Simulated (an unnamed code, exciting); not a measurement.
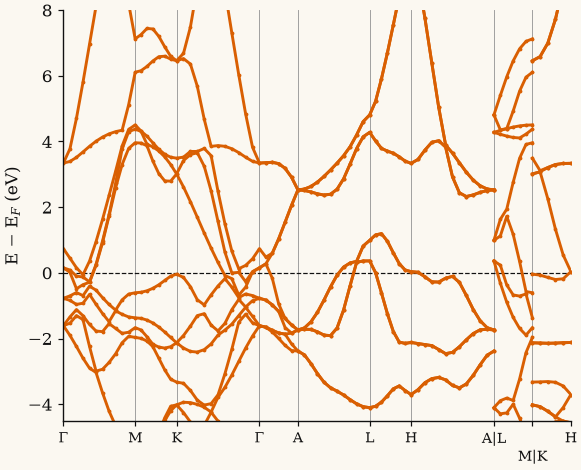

Band structure. Energies are counted from the Fermi level.

Which of these calculations gave it?
A. hcp Re, space group P6_3/mmc, 2 atoms in the cell (a = 2.761 Å, c = 4.458 Å (hexagonal axes)); LDA
B. rocksalt TiC, space group Fm-3m, 2 atoms in the primitive cell (cubic a = 4.331 Å); LDA
C. SiO$_{2}$, space group I4_122, 12 atoms in the primitive cell (a = 5.676 Å, c = 11.320 Å (tetragonal axes)); PBE

A. A metal: bands cross the Fermi level along this path. At M the nearest levels lie 0.61 eV below and 3.96 eV above the Fermi level. A hexagonal (primitive) lattice: the path Γ–M–K–Γ–A–L–H–A|L–M|K–H runs through the special points of its Brillouin zone.

Method: LDA, all-electron LAPW+lo, shipped species files, valence relativity iora*, no spin polarisation, no spin-orbit coupling, 11×11×6 k mesh, Fermi-Dirac smearing of 0.05 eV (exciting).

Spin-orbit coupling is left out, which matters for Re. Bands are joined in order of energy, so crossings between the computed points show as kinks or gaps.

Time and hardware: 3 timed runs behind this (inputs of 2 to 12 atoms) took 1.8 to 4.1 min of wall time each, on 1 to 8 threads of AMD EPYC (Zen 3) or Arm Neoverse V2. The hosts were shared with other jobs. One program was a development build of the unnamed code.
